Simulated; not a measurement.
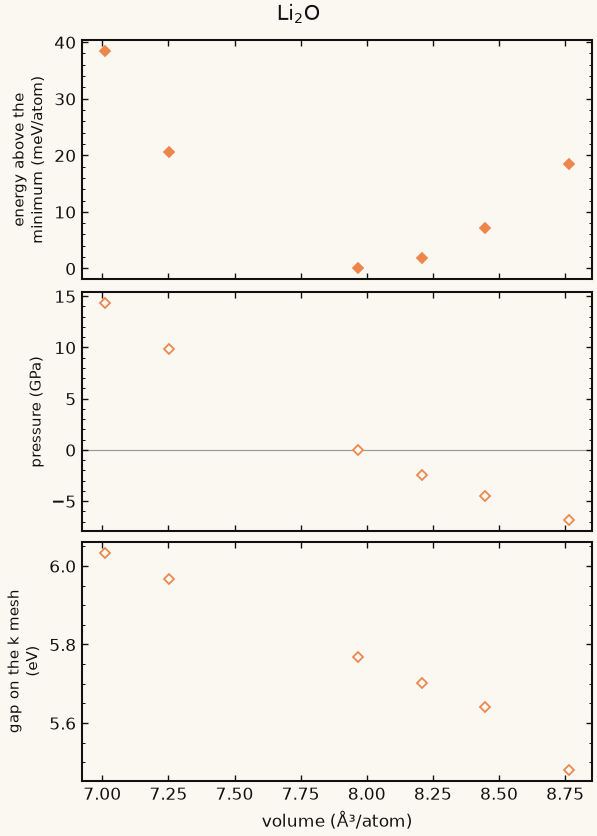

Plotted: energy above the minimum, pressure and gap on the k mesh against volume for Li₂O, space group Fm-3m (No. 225).

Cell as given: a = 3.233 Å, b = 3.233 Å, c = 3.233 Å, α = 60.00°, β = 60.00°, γ = 60.00°; 3 atoms.

Method: third-order Birch-Murnaghan fit to density functional energies at scaled volumes of the given relaxed cell, shape and atoms relaxed at each volume (as far as symmetry leaves them free); energies count from the fitted minimum; plane waves with PAW datasets, Γ-centred k mesh. Level: r2SCAN, no spin polarisation.

| setting | value |
| --- | --- |
| wave cutoff | 500 eV |
| k mesh | 8×8×8 |
| occupations | Gaussian |
| smearing width | 0.02 eV |

The points at volume 7.490 Å³/atom and 7.729 Å³/atom are left out of the plot. What values does the calculation give there?

| volume (Å³/atom) | energy above the minimum (meV/atom) | pressure (GPa) | gap on the k mesh (eV) |
| --- | --- | --- | --- |
| 7.490 | 8.6 | 6.09 | 5.898 |
| 7.729 | 2.1 | 2.82 | 5.832 |

Wall times with 3 atoms in the input, where recorded: r2SCAN single point (7 runs), 4.8 to 8.2 s each; r2SCAN cell relaxation, 24 s. They ran on one thread of Intel Xeon at 2.5 GHz (Skylake/Cascade Lake). Each time covers all that its run computed. The hosts were shared, and the program was a development build.
